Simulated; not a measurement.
## Electronic structure of WO₂ (slab) in real space

```
CELL_PARAMETERS angstrom
2.66971 0.00000 0.00000
0.00000 4.95516 0.00000
0.00000 0.00000 27.08746
ATOMIC_POSITIONS crystal
O 0.50000 0.05099 0.26970
W 0.00000 0.99741 0.32039
O 0.50000 0.74563 0.34960
O 0.00000 0.26966 0.36789
W 0.50000 0.49747 0.40922
O 0.00000 0.72702 0.44685
O 0.50000 0.22574 0.46055
W 0.00000 0.00000 0.50000
O 0.50000 0.77426 0.53945
O 0.00000 0.27298 0.55315
W 0.50000 0.50253 0.59078
O 0.00000 0.73034 0.63211
O 0.50000 0.25437 0.65040
W 0.00000 0.00259 0.67961
O 0.50000 0.94901 0.73030
```

Level of theory: DFT PBEsol, scalar-relativistic, plane waves, PAW.

Core electrons are frozen (PAW), and the valence fields are smoothed inside the atomic spheres.

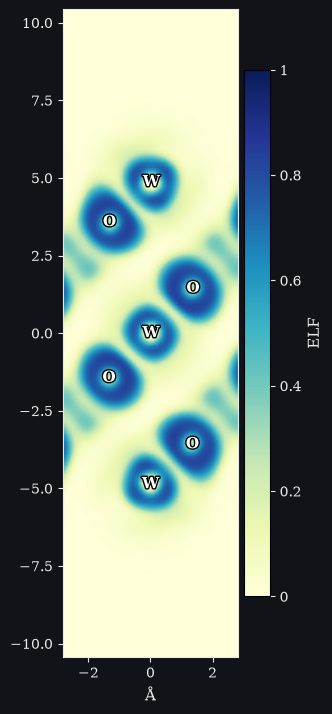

Figure 1. ELF on the (100) plane of the calculation cell, a cut from vacuum to vacuum.

### Interpret the plot.

- Atoms in the plane: W and O.
- W–O (1.86 Å): the ELF peaks at about 0.80 in the valence shell of O, 0.6 Å from its nucleus, and drops to about 0.25 between the two atoms.
- W–O (1.98 Å): the ELF peaks at about 0.85 in the valence shell of O, 0.6 Å from its nucleus, and drops to about 0.20 between the two atoms.
- The features right at W lie inside the PAW spheres, where the map follows smoothed inner orbitals and isn't to be read closely.

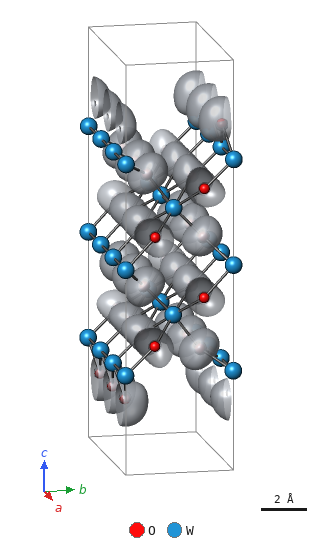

Figure 2. Isosurface of the electron localisation function at 0.6 (grey), seen slightly off an axis. Core shells and regions of very low density are left out. Sticks mark near contacts.

### Identify the bonds, lone pairs and shells in this picture.

The surface consists of ten regions wrapped around O (the valence shell of each), counted in one cell of 15 atoms. Counts are for one cell; the picture repeats the cell along the surface. Profiles from the grid: W–W (2.67 Å): the ELF is about 0.35 at the midpoint.

### Does the calculation give a band gap?

It has no gap at the Fermi level at this level of theory.

Run time: the PBEsol relaxation behind this (15 atoms in its input) needed 6.6 min (wall time) on 2 threads of Intel Xeon Platinum 8488C (Sapphire Rapids), with a peak memory of 1 GiB. Command: `dft run input.yaml --threads 2 --pin off --max-ram 5120MiB --backend cpu --events-out ev --progress --plain --runs-dir out`. The host was shared with other jobs. The program was a development build.
